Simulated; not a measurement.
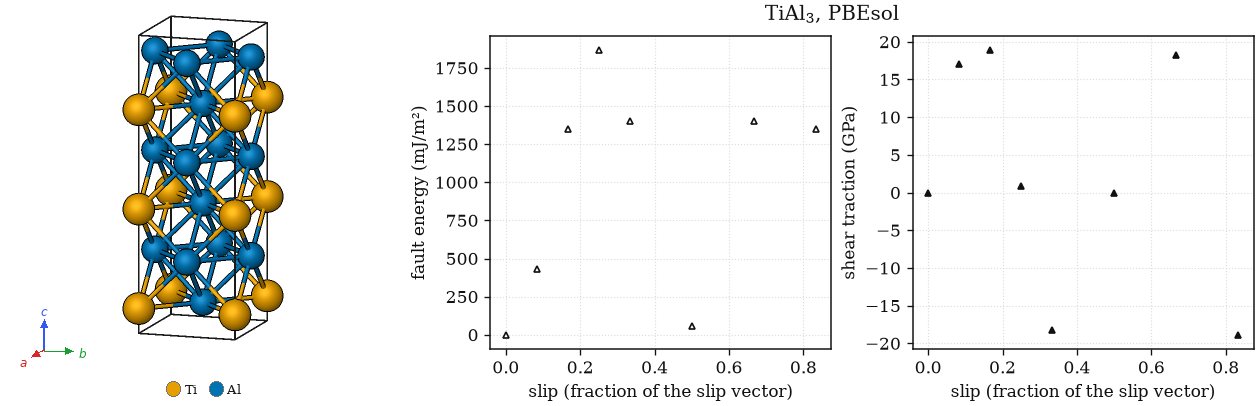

The picture above shows the fault energy and shear traction against slip for TiAl₃, space group Pm-3m (No. 221). The cell is drawn beside the plot.

Starting cell:
```yaml
crystal:
  lattice:
    - [0.00000, -3.94834, 0.00000]
    - [0.00000, 0.00000, -3.94834]
    - [11.84503, 0.00000, 0.00000]
  atoms:
    - { symbol: Ti, position: [0.00000, 0.00000, 0.08333] }
    - { symbol: Ti, position: [0.00000, 0.00000, 0.41667] }
    - { symbol: Ti, position: [0.00000, 0.00000, 0.75000] }
    - { symbol: Al, position: [0.50000, 0.00000, 0.91667] }
    - { symbol: Al, position: [0.50000, 0.00000, 0.25000] }
    - { symbol: Al, position: [0.50000, 0.00000, 0.58333] }
    - { symbol: Al, position: [0.00000, 0.50000, 0.91667] }
    - { symbol: Al, position: [0.00000, 0.50000, 0.25000] }
    - { symbol: Al, position: [0.00000, 0.50000, 0.58333] }
    - { symbol: Al, position: [0.50000, 0.50000, 0.75000] }
    - { symbol: Al, position: [0.50000, 0.50000, 0.08333] }
    - { symbol: Al, position: [0.50000, 0.50000, 0.41667] }
```

Method: rigid slide of a crystal across a plane by tilting cell vector c, one fault a cell, unrelaxed, by plane-wave density functional theory with PAW datasets, free energies less that of the undisturbed cell; scalar-relativistic. Level: PBEsol, no spin polarisation.

```json
{"setting": "wave cutoff", "value": "420 eV"}
{"setting": "k mesh", "value": "12×12×4"}
{"setting": "occupations", "value": "Gaussian"}
{"setting": "smearing width", "value": "0.15 eV"}
{"setting": "k shift", "value": "(0, 0, 0) (mesh steps)"}
{"setting": "start", "value": "relaxed"}
{"setting": "height of the cut", "value": "0 (fraction of cell vector c)"}
{"setting": "slip vector", "value": "(1, -1) (multiples of cell vectors a and b)"}
```

The points at slip 0.6667 and 0.8333 follow from computed ones by symmetry.

Question: How high is the barrier to slip, and is there a metastable fault?

Answer: The highest fault energy among the points, a lower bound to the barrier to rigid slip along this vector, is 1860 mJ/m² at slip 0.25; a local minimum of 56.9 mJ/m² at slip 0.5 lies on this line, which needn't make it a metastable fault.

Question: How does the shear traction vary with slip?

Answer: It goes from 0.00 GPa at slip 0.0000 to −18.86 GPa at 0.8333, not monotonically, with a high of 18.86 GPa at 0.1667.

The computed values:

| slip (fraction of the slip vector) | fault energy (mJ/m²) | shear traction (GPa) |
| --- | --- | --- |
| 0.0000 | 0.0 | 0.00 |
| 0.0833 | 430.6 | 17.08 |
| 0.1667 | 1346.6 | 18.86 |
| 0.2500 | 1864.9 | 0.82 |
| 0.3333 | 1403.2 | −18.24 |
| 0.5000 | 56.9 | 0.00 |
| 0.6667 | 1403.2 | 18.24 |
| 0.8333 | 1346.6 | −18.86 |

Cost: 6 of the runs behind this (PBEsol single point; inputs of 12 atoms) took 29 to 69 s of wall time each (median 67 s), on 2 threads of Arm Neoverse V2. Launch command: `dft run input.yaml --threads 2 --pin off --max-ram 5120MiB --backend cpu --events-out ev --progress --plain --runs-dir out`. The hosts were shared, so the times are rough. The program was a development build.
